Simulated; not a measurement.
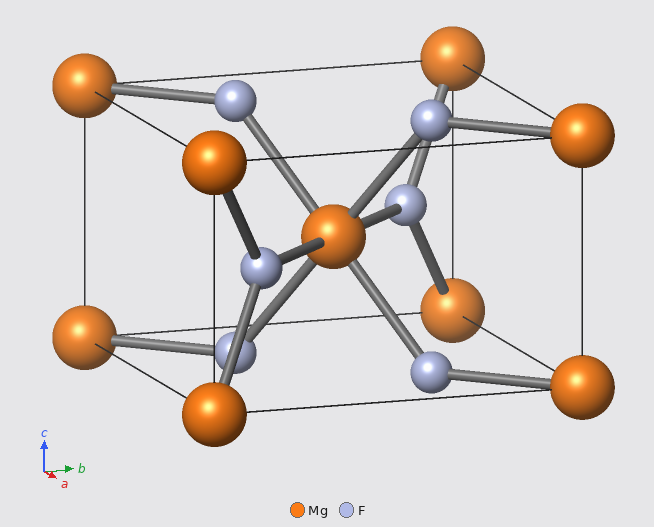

Crystal structure, ball-and-stick style, seen slightly off an axis. The conventional unit cell is outlined; an atom on or near a face, edge or corner is repeated at each equivalent position. Cell: a = 4.65 Å, b = 4.65 Å, c = 3.07 Å, α = 90.00°, β = 90.00°, γ = 90.00°.

The model was built from a structure as deposited in the Crystallography Open Database, scaled to 101.3 % of the listed volume. The atoms were relaxed in a fixed cell with DFT, PAW plane waves, PBE.

Q: State composition, symmetry and coordination.

A: The solid is MgF2. It takes space group P4_2/mnm (No. 136) on a primitive tetragonal lattice. Structure type: rutile. In the cell are 2 Mg, 4 F, which makes 2 formula units. The Mg atoms are each bonded to six F in a distorted octahedral arrangement at about 2.0 Å. The F atoms are each bonded to three Mg at about 2.0 Å. The bonds build a three-dimensional framework.

Theory: DFT, PAW plane waves, PBE. Numerical settings: plane-wave cutoff 420 eV, 6×6×8 k-points, Fermi-Dirac smearing of 0.1 eV, no spin polarisation.

Q: Is it conducting or gapped at this level?

A: An insulator at this level, with a gap of 7.04 eV on the k-mesh.

Q: State the Bader charges by element.

A: Mg +1.78 e; F -0.89 e.

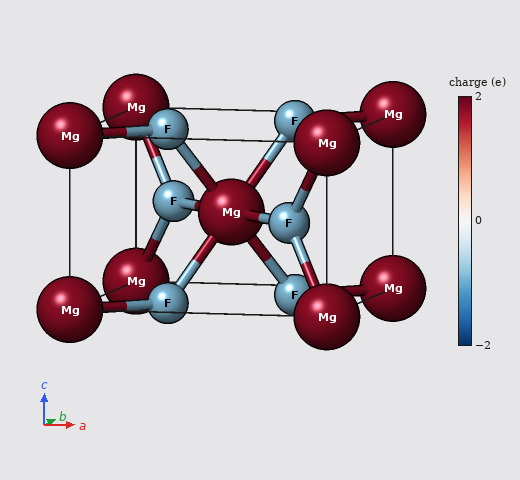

The atoms coloured by those charges. The run's cell of 6 atoms is drawn.

Q: Do the forces and the stress vanish for this geometry?

A: No. All forces vanish to within 0.01 eV/Å. The pressure is 3.1 GPa, so the cell would expand.

Timing: the run behind this (6 atoms in its input) took 17 s of wall time on 2 threads of Arm Neoverse V1. Command: `dft run input.yaml --threads 2 --pin off --max-ram 3584MiB --backend cpu --events-out ev --progress --plain --runs-dir out`. The host was shared, so the time is rough. The program was a development build.
